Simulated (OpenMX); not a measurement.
# Energy of AgRh along an even scaling of the cell

System: AgRh (P-6m2, 2 atoms in the cell).
Method: Kohn-Sham DFT of a periodic cell, PBE, OpenMX 2013 PBE set, no spin polarisation (OpenMX 3.8.5).

The 7 runs differ only in the geometry, by an even scaling of the cell at fixed fractional positions. The structure derives from a Materials Project entry.

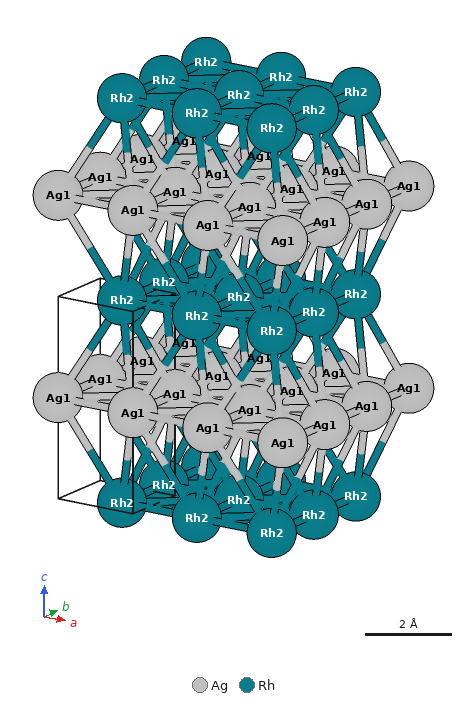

Figure 1. The structure of run 4 (ball-and-stick view of the cell of the calculation, repeated 3 × 3 × 2, seen slightly off an axis; atoms are numbered from 1 in the order of the input). An atom can appear more than once, as a periodic image.

**Input of run 4**
```
System.CurrrentDirectory             ./
System.Name                          AgRh
DATA.PATH                            ./DFT_DATA13
level.of.stdout                      1
level.of.fileout                     1
Species.Number                       2
<Definition.of.Atomic.Species
  Ag  Ag7.0-s3p2d2           Ag_PBE13
  Rh  Rh7.0-s3p2d2           Rh_PBE13
Definition.of.Atomic.Species>

Atoms.Number                         2
Atoms.SpeciesAndCoordinates.Unit     FRAC
<Atoms.SpeciesAndCoordinates
    1  Ag    0.0000000000    0.0000000000    0.5000000000   8.500  8.500
    2  Rh    0.6666666667    0.3333333333    0.0000000000   7.500  7.500
Atoms.SpeciesAndCoordinates>

Atoms.UnitVectors.Unit               Ang
<Atoms.UnitVectors
     2.7775881998    0.0000000000    0.0000000000
    -1.3887940999    2.4054619423    0.0000000000
     0.0000000000    0.0000000000    4.8086020000
Atoms.UnitVectors>

scf.XcType                           GGA-PBE
scf.SpinPolarization                 off
scf.ElectronicTemperature            580.226
scf.energycutoff                     400.0
scf.maxIter                          100
scf.EigenvalueSolver                 band
scf.Kgrid                            11 11 7
scf.Mixing.Type                      rmm-diisk
scf.Init.Mixing.Weight               0.05
scf.Min.Mixing.Weight                0.001
scf.Max.Mixing.Weight                0.3
scf.Mixing.History                   25
scf.Mixing.StartPulay                8
scf.criterion                        1.0e-8
scf.stress.tensor                    on
MD.Type                              nomd
```

Command:
```bash
openmx AgRh.dat -nt 1 > AgRh.std
```

Lattice vectors (Å) and fractional positions of run 4:
```
   2.777588    0.000000    0.000000
  -1.388794    2.405462    0.000000
   0.000000    0.000000    4.808602
Ag  0.000000  0.000000  0.500000
Rh  0.666667  0.333333  0.000000
```

Run 3 has the same physical settings and fractional positions; its lattice vectors (Å) are:
```
   2.758946    0.000000    0.000000
  -1.379473    2.389317    0.000000
   0.000000    0.000000    4.776329
```

**Results, with one run withheld**

| run | volume per atom (Å³) | free energy per atom, from the lowest run given (meV) |
| --- | --- | --- |
| 1 | 15.100 | 43.49 |
| 2 | 15.421 | 20.73 |
| 3 | 15.743 | ? |
| 4 | 16.064 | 0.05 |
| 5 | 16.385 | 0.00 |
| 6 | 16.707 | 5.85 |
| 7 | 17.028 | 16.82 |

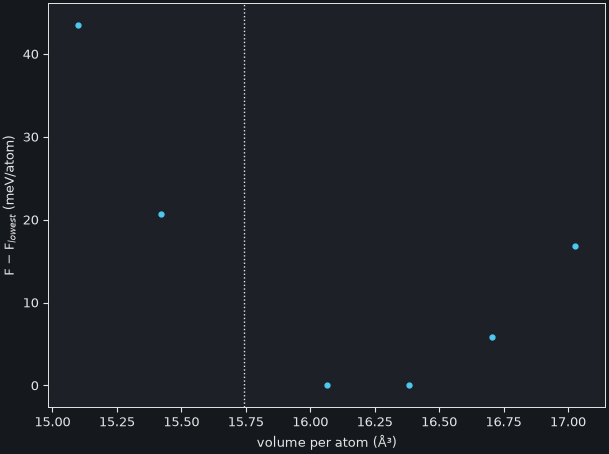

Figure 2. Free energy per atom of the runs given; the dotted line marks run 3.

What should run 3 give?

A cubic polynomial in V^(−2/3) (the Birch–Murnaghan form), fitted to the 6 runs given, misses them by at most 0.05 meV per atom. With x = V^(−2/3) − 0.15688 Å⁻², it reads F = −0.26036 + 1217.4 x + 7.3986e+05 x² + 3.6863e+06 x³ (meV per atom). At run 3 it gives 6.59 meV per atom, and the run itself gives 6.63. The fit has its minimum at 16.222 Å³ per atom, where V d²F/dV² gives 156 GPa. Cell shape and fractional positions are held, so this is the stiffness under even scaling; the relaxed bulk modulus wasn't computed.

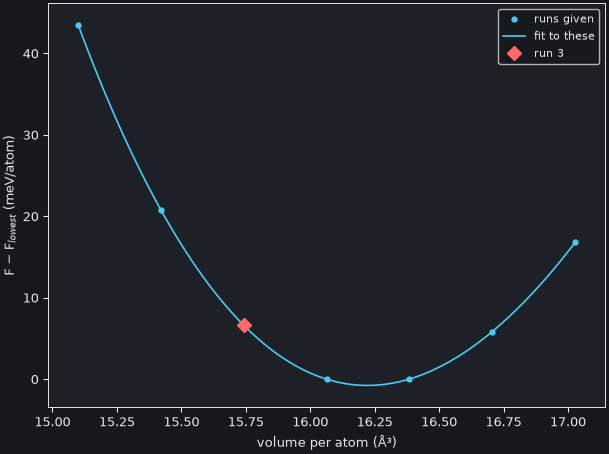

Figure 3. The fit and the withheld run.

**Some lines of the output (run 3)**
```
[...]
  Cell_Volume =    212.474964019658 (Bohr^3)
        Total energy (Hartree) at MD = 1
   kloop=0
   kloop=1
   kloop=423
```

Notes: With a small basis of atomic orbitals these values can differ much from converged plane-wave results.

Cost: 7 timed runs behind this (PBE single point; inputs of 2 atoms) needed 75 s to 1.9 min of wall time each (median 1.7 min), on one thread of Arm Neoverse V2. The hosts were shared, so the times are rough.
